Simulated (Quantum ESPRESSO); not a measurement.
## Y: 7 runs along one coordinate

System: Y (2 atoms in the cell).
Method: Kohn-Sham DFT of a periodic cell, PBE, SSSP 1.3 efficiency PBE, no spin polarisation (Quantum ESPRESSO 7.5).

The 7 runs differ only in the geometry, by an even scaling of the cell at fixed fractional positions. The structure derives from an entry of the Crystallography Open Database.

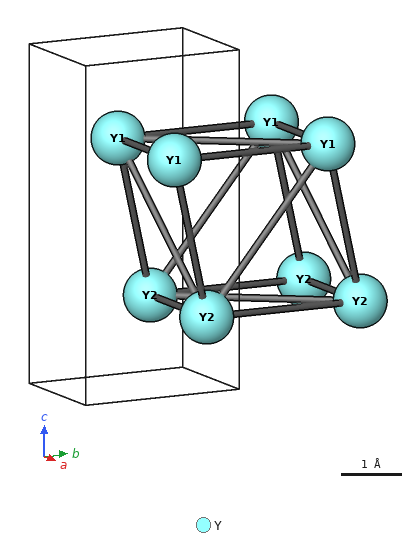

Figure 1. The structure of run 4 (ball-and-stick view of the cell of the calculation, repeated 2 × 2 × 1, seen slightly off an axis; atoms are numbered from 1 in the order of the input).

## Input of run 4
```
&CONTROL
  calculation = 'scf'
  prefix = 'pwscf'
  outdir = './tmp'
  pseudo_dir = './pseudo'
  tprnfor = .true.
  tstress = .true.
  disk_io = 'nowf'
/
&SYSTEM
  ibrav = 0
  nat = 2
  ntyp = 1
  ecutwfc = 55
  ecutrho = 440
  nbnd = 18
  occupations = 'smearing'
  smearing = 'fd'
  degauss = 0.00367493
/
&ELECTRONS
  conv_thr = 4d-10
  electron_maxstep = 120
  mixing_beta = 0.5
/
ATOMIC_SPECIES
Y     88.9058 Y_pbe_v1.uspp.F.UPF
CELL_PARAMETERS angstrom
   3.6474000000    0.0000000000    0.0000000000
  -1.8237000000    3.1587410578    0.0000000000
   0.0000000000    0.0000000000    5.7306000000
ATOMIC_POSITIONS crystal
Y      0.6666666667    0.3333333333    0.7500000000
Y      0.3333333333    0.6666666667    0.2500000000
K_POINTS automatic
8 8 5 0 0 0
```

Command:
```bash
OMP_NUM_THREADS=1 pw.x -in pw.in > pw.out
```

Lattice vectors (Å) and fractional positions of run 4:
```
   3.647400    0.000000    0.000000
  -1.823700    3.158741    0.000000
   0.000000    0.000000    5.730600
Y   0.666667  0.333333  0.750000
Y   0.333333  0.666667  0.250000
```

Run 5 differs from it as follows:
```diff
-   3.6474000000    0.0000000000    0.0000000000
-  -1.8237000000    3.1587410578    0.0000000000
-   0.0000000000    0.0000000000    5.7306000000
+   3.6715556708    0.0000000000    0.0000000000
+  -1.8357778354    3.1796604824    0.0000000000
+   0.0000000000    0.0000000000    5.7685520994
```

## Results, with one run withheld

```csv
run,volume per atom (Å³),"free energy per atom, from the lowest run given (meV)",pressure (GPa)
1,31.031,14.38,2.54
2,31.691,5.86,1.58
3,32.351,1.15,0.69
4,33.012,0.00,−0.14
5,33.672,?,?
6,34.332,7.31,−1.61
7,34.992,15.29,−2.27
```

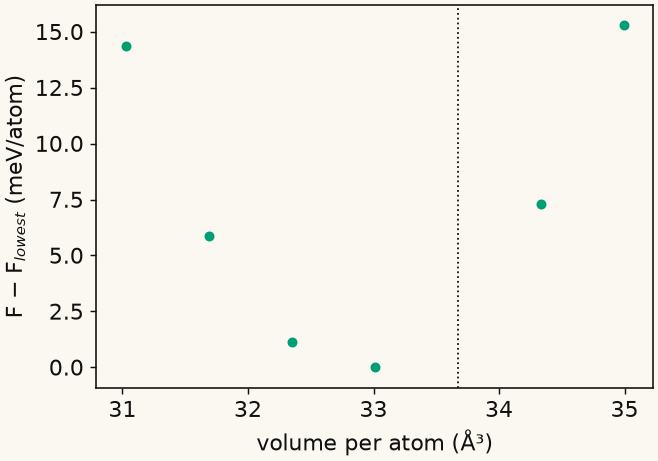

Figure 2. Free energy per atom of the runs given; the dotted line marks run 5.

Fit the runs given and predict run 5.

A cubic polynomial in V^(−2/3) (the Birch–Murnaghan form), fitted to the 6 runs given, misses them by at most 0.01 meV per atom. With x = V^(−2/3) − 0.09749 Å⁻², it reads F = −0.031236 + 206.12 x + 9.7761e+05 x² − 5.8322e+06 x³ (meV per atom). At run 5 it gives 2.13 meV per atom, and the run itself gives 2.14. The slope of the fit gives a pressure −dF/dV of −0.90 GPa there, and the run prints −0.90 GPa. The fit has its minimum at 32.905 Å³ per atom, where V d²F/dV² gives 40.2 GPa. Cell shape and fractional positions are held, so this is the stiffness under even scaling; the relaxed bulk modulus wasn't computed.

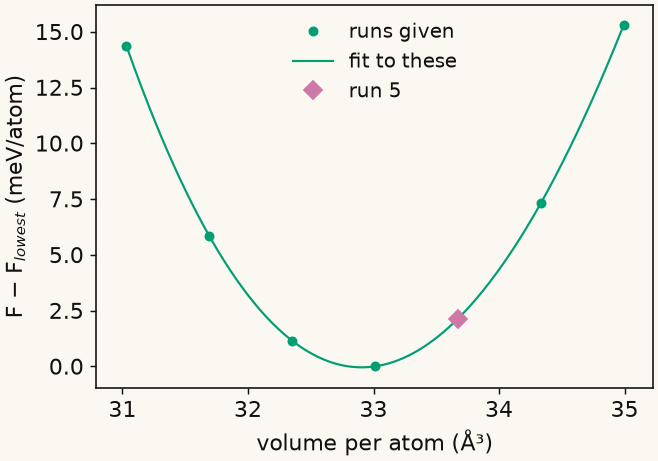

Figure 3. The fit and the withheld run.

## Some lines of the output (run 5)
```
[...]
     unit-cell volume          =     454.4586 (a.u.)^3
     number of k points=    30  Fermi-Dirac smearing, width (Ry)=  0.0037
     total energy              =    -174.99636604 Ry
     total energy              =    -174.99737577 Ry
     total energy              =    -174.99756000 Ry
     total energy              =    -174.99757189 Ry
     total energy              =    -174.99757311 Ry
     total energy              =    -174.99757304 Ry
     total energy              =    -174.99757307 Ry
     the Fermi energy is     9.2474 ev
!    total energy              =    -174.99757307 Ry
     The total energy is F=E-TS. E is the sum of the following terms:
     Computing stress (Cartesian axis) and pressure
          total   stress  (Ry/bohr**3)                   (kbar)     P=       -9.04
```

Notes on the run: negative rho.

Timing: 7 timed runs behind this (PBE single point; inputs of 2 atoms) needed 40 to 56 s of wall time each (median 55 s), on one thread of Arm Neoverse N1. The hosts were shared with other jobs.
